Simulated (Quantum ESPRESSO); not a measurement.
Run report: Rh, single-point calculation

The run: single-point calculation of Rh (1 atom in the cell). Method and program: Kohn-Sham DFT of a periodic cell, r2SCAN with D3(BJ), SG15 PBE 1.2, no spin polarisation (Quantum ESPRESSO 7.5).

The structure derives from an entry of the Crystallography Open Database.

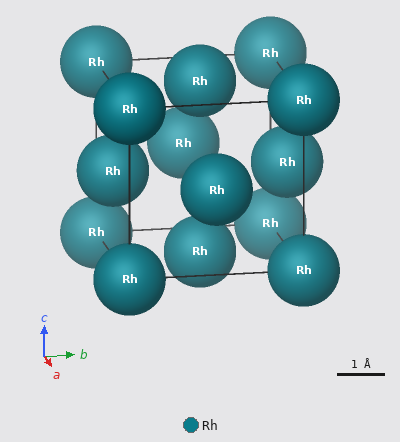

Figure 1. The input geometry (spheres-only view of the cell 4 times as large as that of the calculation, set on its symmetry axes, seen slightly off an axis).

The input
```
&CONTROL
  calculation = 'scf'
  prefix = 'pwscf'
  outdir = './tmp'
  pseudo_dir = './pseudo'
  tprnfor = .true.
  tstress = .true.
  disk_io = 'nowf'
/
&SYSTEM
  ibrav = 0
  nat = 1
  ntyp = 1
  ecutwfc = 70
  nbnd = 15
  input_dft = 'r2scan'
  occupations = 'smearing'
  smearing = 'fd'
  degauss = 0.00367493
  vdw_corr = 'grimme-d3'
  dftd3_version = 4
  nosym = .true.
  nr1 = 32
  nr2 = 32
  nr3 = 32
/
&ELECTRONS
  conv_thr = 1d-08
  electron_maxstep = 120
  mixing_beta = 0.5
/
ATOMIC_SPECIES
Rh   102.9055 Rh_ONCV_PBE-1.2.upf
CELL_PARAMETERS angstrom
   0.0000000000    1.8978500000    1.8978500000
   1.8978500000    0.0000000000    1.8978500000
   1.8978500000    1.8978500000    0.0000000000
ATOMIC_POSITIONS crystal
Rh     0.0000000000    0.0000000000    0.0000000000
K_POINTS automatic
9 9 9 0 0 0
```

Machine: 2 threads of Arm Neoverse V2, 24 GiB of memory available, shared host.

Run as:
```bash
OMP_NUM_THREADS=1 mpirun -n 2 pw.x -nk 2 -in pw.in > pw.out
```

Output
```
This program is part of the open-source Quantum ESPRESSO suite
     for quantum simulation of materials; please cite
         "P. Giannozzi et al., J. Phys.:Condens. Matter 21 395502 (2009);
         "P. Giannozzi et al., J. Phys.:Condens. Matter 29 465901 (2017);
         "P. Giannozzi et al., J. Chem. Phys. 152 154105 (2020);
          URL
     in publications or presentations arising from this work. More details at

     IMPORTANT: XC functional enforced from input :
     Exchange-correlation= R2SCAN
                           (   0   0   0   0   0 497 498)
     Any further DFT definition will be discarded
     Please, verify this is what you really want

     K-points division:     npool     =       2
     Subspace diagonalization in iterative solution of the eigenvalue problem:
     a serial algorithm will be used

     G-vector sticks info
     --------------------
     sticks:   dense  smooth     PW     G-vecs:    dense   smooth      PW
     Sum         499     499    163                 7391     7391    1411

     Using Slab Decomposition

     bravais-lattice index     =            0
     lattice parameter (alat)  =       5.0720  a.u.
     unit-cell volume          =      92.2597 (a.u.)^3
     number of atoms/cell      =            1
     number of atomic types    =            1
     number of electrons       =        17.00
     number of Kohn-Sham states=           15
     kinetic-energy cutoff     =      70.0000  Ry
     charge density cutoff     =     280.0000  Ry
     scf convergence threshold =      1.0E-08
     mixing beta               =       0.5000
     number of iterations used =            8  plain     mixing
     Exchange-correlation= R2SCAN
                           (   0   0   0   0   0 497 498)

     celldm(1)=   5.071959  celldm(2)=   0.000000  celldm(3)=   0.000000
     celldm(4)=   0.000000  celldm(5)=   0.000000  celldm(6)=   0.000000

     crystal axes: (cart. coord. in units of alat)
               a(1) = (   0.000000   0.707107   0.707107 )
               a(2) = (   0.707107   0.000000   0.707107 )
               a(3) = (   0.707107   0.707107   0.000000 )

     reciprocal axes: (cart. coord. in units 2 pi/alat)
               b(1) = ( -0.707107  0.707107  0.707107 )
               b(2) = (  0.707107 -0.707107  0.707107 )
               b(3) = (  0.707107  0.707107 -0.707107 )

     PseudoPot. # 1 for Rh read from file:
     Rh_ONCV_PBE-1.2.upf
     Pseudo is Norm-conserving, Zval = 17.0
     Generated using ONCVPSP code by D. R. Hamann
     Using radial grid of  602 points,  6 beta functions with:
                l(1) =   0
                l(2) =   0
                l(3) =   1
                l(4) =   1
                l(5) =   2
                l(6) =   2

     atomic species   valence    mass     pseudopotential
     Rh               17.00   102.90550     Rh( 1.00)

     No symmetry found

   Cartesian axes

     site n.     atom                  positions (alat units)
         1        Rh     tau(   1) = (   0.0000000   0.0000000   0.0000000  )

     --------------------------------------------
     DFT-D3 Dispersion Correction (3-body terms):
     --------------------------------------------
       Reference C6 values for interpolation:

         atom   Coordination number   C6
         Rh         0.000          1427.89
         Rh         1.900           664.49
         Rh         2.970           489.32

       Values used:

         atom   Coordination number  R0_AB[au]  C6      C8
         Rh        10.860            3.210    489.32  46978.60

         Molecular C6 ( Ry / a.u.^6 ) =       489.32

     number of k points=   365  Fermi-Dirac smearing, width (Ry)=  0.0037

     Number of k-points >= 100: set verbosity='high' to print them.

     Dense  grid:     7391 G-vectors     FFT dimensions: (  32,  32,  32)

     WARNING: libxc functional with ID  497 depends
      on external parameters: check the user_guide of
      QE if you need to modify them or to check their
      default values.

     WARNING: libxc functional with ID  498 depends
      on external parameters: check the user_guide of
      QE if you need to modify them or to check their
      default values.

     Initial potential from superposition of free atoms

     starting charge      16.9481, renormalised to      17.0000
     Starting wfcs are random

     Self-consistent Calculation

     iteration #  1     ecut=    70.00 Ry     beta= 0.50
     Davidson diagonalization with overlap
     ethr =  1.00E-02,  avg # of iterations =  7.5

     total energy              =    -217.06156160 Ry
     estimated scf accuracy    <      10.56810198 Ry

     iteration #  2     ecut=    70.00 Ry     beta= 0.50
     Davidson diagonalization with overlap
     ethr =  1.00E-02,  avg # of iterations =  1.0

     total energy              =    -217.10237038 Ry
     estimated scf accuracy    <       2.39391677 Ry

     iteration #  3     ecut=    70.00 Ry     beta= 0.50
     Davidson diagonalization with overlap
     ethr =  1.00E-02,  avg # of iterations =  1.0

     total energy              =    -217.10362107 Ry
     estimated scf accuracy    <       0.01474295 Ry

     iteration #  4     ecut=    70.00 Ry     beta= 0.50
     Davidson diagonalization with overlap
     ethr =  8.67E-05,  avg # of iterations =  1.8

     total energy              =    -217.10370022 Ry
     estimated scf accuracy    <       0.00015810 Ry

     iteration #  5     ecut=    70.00 Ry     beta= 0.50
     Davidson diagonalization with overlap
     ethr =  9.30E-07,  avg # of iterations =  3.7

     total energy              =    -217.10370469 Ry
     estimated scf accuracy    <       0.00000573 Ry

     iteration #  6     ecut=    70.00 Ry     beta= 0.50
     Davidson diagonalization with overlap
     ethr =  3.37E-08,  avg # of iterations =  1.8

     total energy              =    -217.10370504 Ry
     estimated scf accuracy    <       0.00000059 Ry

     iteration #  7     ecut=    70.00 Ry     beta= 0.50
     Davidson diagonalization with overlap
     ethr =  3.49E-09,  avg # of iterations =  1.2

     total energy              =    -217.10370507 Ry
     estimated scf accuracy    <       0.00000005 Ry

     iteration #  8     ecut=    70.00 Ry     beta= 0.50
     Davidson diagonalization with overlap
     ethr =  3.18E-10,  avg # of iterations =  1.3

     End of self-consistent calculation

     Number of k-points >= 100: set verbosity='high' to print the bands.

     the Fermi energy is    23.1641 ev

!    total energy              =    -217.10370507 Ry
     estimated scf accuracy    <          2.7E-09 Ry
     smearing contrib. (-TS)   =      -0.00074482 Ry
     internal energy E=F+TS    =    -217.10296025 Ry

     The total energy is F=E-TS. E is the sum of the following terms:
     one-electron contribution =     -44.47065877 Ry
     hartree contribution      =      34.09690137 Ry
     xc contribution           =     -21.98422441 Ry
     ewald contribution        =    -184.72827348 Ry
     DFT-D3 Dispersion         =      -0.01670497 Ry

     convergence has been achieved in   8 iterations

     Forces acting on atoms (cartesian axes, Ry/au):

     atom    1 type  1   force =     0.00000000    0.00000000    0.00000000

     Total force =     0.000000     Total SCF correction =     0.000008

     Computing stress (Cartesian axis) and pressure

          total   stress  (Ry/bohr**3)                   (kbar)     P=      -27.40
  -0.00018623   0.00000000   0.00000000          -27.39        0.00        0.00
   0.00000000  -0.00018623  -0.00000001            0.00      -27.40       -0.00
   0.00000000  -0.00000001  -0.00018624            0.00       -0.00      -27.40

=------------------------------------------------------------------------------=
   JOB DONE.
=------------------------------------------------------------------------------=
```

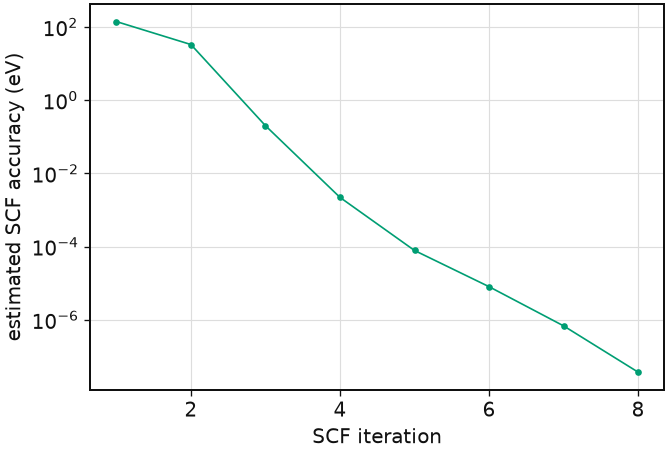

Figure 2. Convergence of the self-consistent field: estimated SCF accuracy against the iteration. The field takes 8 iterations in all.

Results in brief

- outcome: converged
- space group (tolerance 0.01 Å): Fm-3m (225)
- electrons treated: 17
- free energy: −2953.8464 eV
- Fermi energy: 23.164 eV
- gap on the k-point mesh: none (metallic)
- pressure: −2.74 GPa
- largest force (length of the vector): under 0.001 eV/Å
- wall time: 77 s (CPU time 2.6 min)
- peak memory: 0.18 GiB

Remarks

Further notes kept with the run: potentials made for another functional. Points of doubt noted for this run: coarse mesh; potentials made for another functional.
